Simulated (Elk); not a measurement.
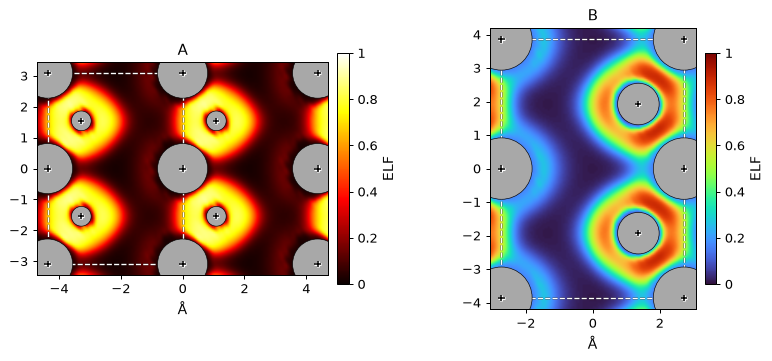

The electron localisation function of 2 systems, each on a plane through atoms (crosses mark nuclei in the plane; grey discs cover the cores).

These are results of Kohn-Sham DFT of a periodic cell, PBE, APW+lo converged in Elk, not measurements.

System 1: GaP, the (011) plane of the conventional cell. Space group F-43m.

```
CELL_PARAMETERS angstrom
5.45050 0.00000 0.00000
0.00000 0.00000 -5.45050
0.00000 5.45050 0.00000
ATOMIC_POSITIONS crystal
Ga 0.50000 0.50000 0.00000
Ga 0.00000 0.50000 0.50000
Ga 0.00000 0.00000 0.00000
Ga 0.50000 0.00000 0.50000
P 0.75000 0.75000 0.25000
P 0.25000 0.75000 0.75000
P 0.25000 0.25000 0.25000
P 0.75000 0.25000 0.75000
```

System 2: AlN, the (011) plane of the conventional cell. Space group F-43m; a structure from a database of computed crystals, not necessarily the ambient phase.

```xyz
8
Lattice="4.3680 0.0000 0.0000 0.0000 0.0000 -4.3680 0.0000 4.3680 0.0000" Properties=species:S:1:pos:R:3 pbc="T T T"
Al    2.1840    0.0000   -2.1840
Al    0.0000    2.1840   -2.1840
Al    0.0000    0.0000    0.0000
Al    2.1840    2.1840    0.0000
N     1.0920    1.0920   -3.2760
N     3.2760    3.2760   -3.2760
N     3.2760    1.0920   -1.0920
N     1.0920    3.2760   -1.0920
```

Question: Match each panel to its system.

Answer: Panel A is system 2, AlN: the plane holds Al and N. Al–N (1.89 Å): the ELF peaks at about 0.85 between the atoms: a polar covalent bond. Panel B is system 1, GaP: the plane holds Ga and P. Ga–P (2.36 Å): the ELF peaks at about 0.90 between the atoms, as expected for a covalent bond.

Run times: of two timed runs behind this (PBE single point; inputs of 2 atoms), the shorter took 1.7 min of wall time and the longer 2 min, on 2 to 4 threads of AMD EPYC 9R45 (Zen 5) or Arm Neoverse V1. Launch command of the longer: `OMP_NUM_THREADS=2 elk`. The hosts were shared, so the times are rough.
